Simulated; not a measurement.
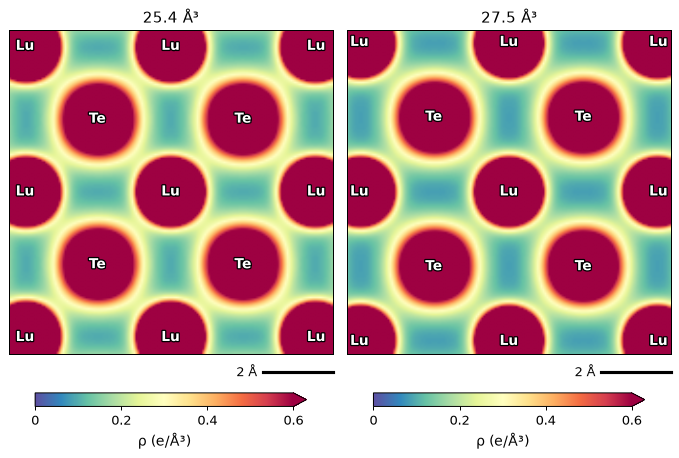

LuTe. The valence pseudo-density of cells scaled evenly to different volumes (given per atom above each panel), on the (110) plane of each (indices in the axes of the cell below), at one length scale and on one colour scale.

Computed without spin polarisation.

These are results of DFT, PBE, PAW with the program's default frozen-core files, scalar-relativistic, not measurements.

The density is the valence pseudo-density of a PAW calculation; it isn't the true density close to the nuclei.

The largest cell:

```
Lu Te
1.0
     0.00000    3.01972    3.01972
     3.01972    0.00000    3.01972
     3.01972    3.01972    0.00000
Lu Te
1 1
Direct
  0.00000 0.00000 0.00000
  0.50000 0.50000 0.50000
```

| volume (Å³/atom) | Lu–Te contact in the plane (Å) | ρ at its midpoint (e/Å³) | pressure (GPa) | 
| --- | --- | --- | --- |
| 25.42 | 2.940 | 0.270 | 6.5 | 
| 27.01 | 3.000 | ? | ? | 
| 27.54 | 3.020 | 0.241 | 0.2 | 

Estimate the missing row, and compare with the calculation.

Over the known rows ln ρ falls by 1.42 per Å of Lu–Te distance (the line through the two), which gives 0.248 e/Å³ at 3.000 Å; the calculation gives 0.247 e/Å³. For the pressure, a straight line in volume between the neighbouring rows gives 1.8 GPa; the calculation gives 1.5.

Time and hardware: 3 timed runs behind this (inputs of 2 atoms) needed 5.5 to 6.5 s of wall time each, on one thread of Intel Xeon 6975P-C (Granite Rapids). Launch command: `dft run input.yaml --threads 1 --pin off --max-ram 2048MiB --backend cpu --events-out ev --progress --plain --runs-dir out`. The hosts were shared with other jobs. The program was a development build.
